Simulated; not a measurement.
```yaml
crystal:
  lattice:
    - [3.63600, 0.00000, 0.00000]
    - [-1.81800, 3.14887, 0.00000]
    - [0.00000, 0.00000, 5.78260]
  atoms:
    - { symbol: Gd, position: [0.33333, 0.66667, 0.25000] }
    - { symbol: Gd, position: [0.66667, 0.33333, 0.75000] }
```

Space group P6₃/mmc; Hubbard U of 6 eV on Gd f only; spin-polarised.

Method: DFT PBEsol+U, scalar-relativistic, plane waves, PAW.

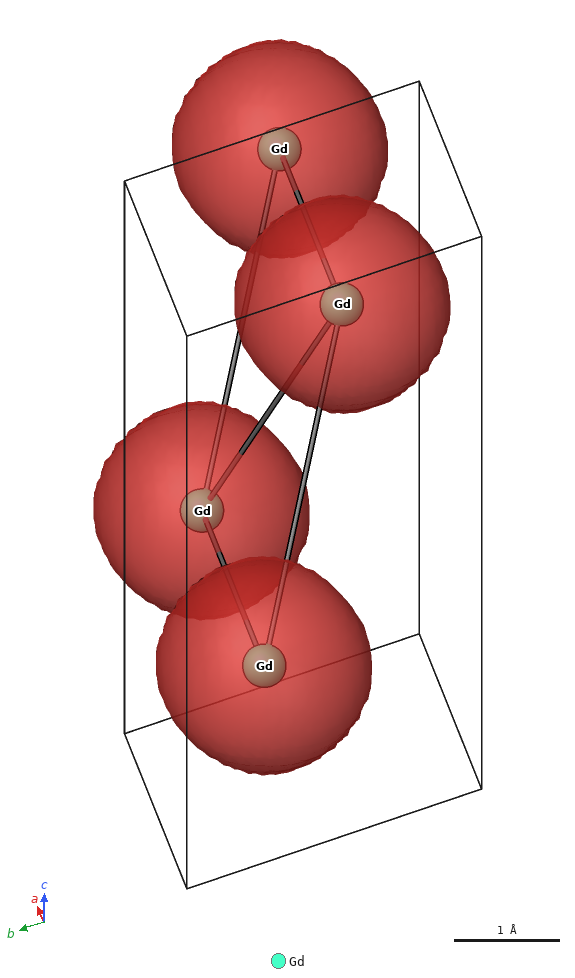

Gd. Isosurface of the magnetisation density (up minus down) at +0.1 e/Å³ (red), seen at an oblique angle. Sticks mark near contacts.

Core electrons are frozen (PAW), and the valence fields are smoothed inside the atomic spheres.

Describe the spin distribution.

Answer. The largest spin moments sit on Gd: +7.5 μB (×2) in one cell of 2 atoms: parallel main moments (a ferromagnetic arrangement) in this solution. The cell of the calculation (2 atoms) carries 15.6 μB of net spin moment.

Cost: the PBEsol+U single point behind this (2 atoms in its input) took 30 s of wall time on 8 threads of Intel Xeon at 2.5 GHz (Skylake/Cascade Lake), with a peak memory of 1.1 GiB. The host was shared, so the time is rough. The program was a development build.
